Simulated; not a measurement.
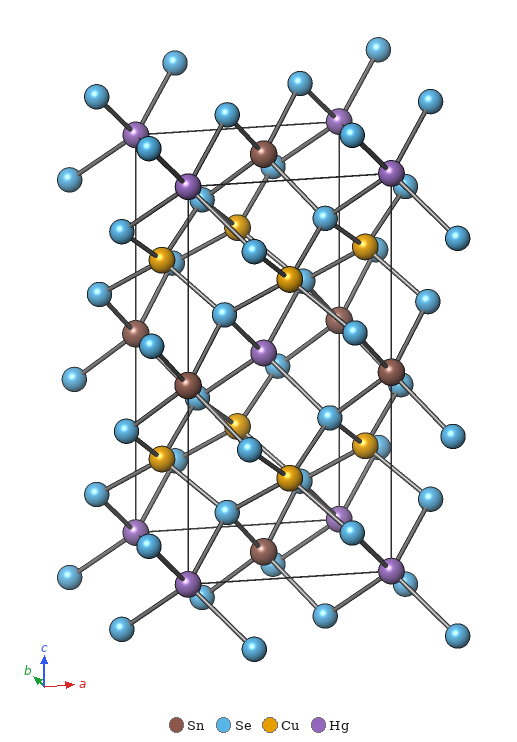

The crystal in a ball-and-stick representation, seen slightly off an axis. The wireframe shows the conventional unit cell. A few atoms beyond the faces are included.

Lattice parameters: a = 5.83 Å, b = 5.83 Å, c = 11.42 Å, α = 90.00°, β = 90.00°, γ = 90.00°.

The composition is Cu$_{2}$SnHgSe$_{4}$.

To which lattice type does it belong?

Body-centred tetragonal.

Space group?

I-42m (No. 121), with Sn on 2b, Se on 8i, Cu on 4d and Hg on 2a.

What is Hg bonded to?

Each Hg has four Se in a tetrahedral arrangement at about 2.7 Å.

What are the neighbours of Sn?

Each Sn has four Se in a distorted tetrahedral arrangement at about 2.5 Å.

In how many dimensions do the bonds extend?

The bonds build a three-dimensional framework.

Origin: a structure as deposited in the Crystallography Open Database, scaled to 100.1 % of the listed volume; unrelaxed. An electronic-structure calculation with the program was run on it.

Cost: the run behind this (8 atoms in its input) took 8.2 min (wall time) on one thread (processor not recorded). The program was a development build.
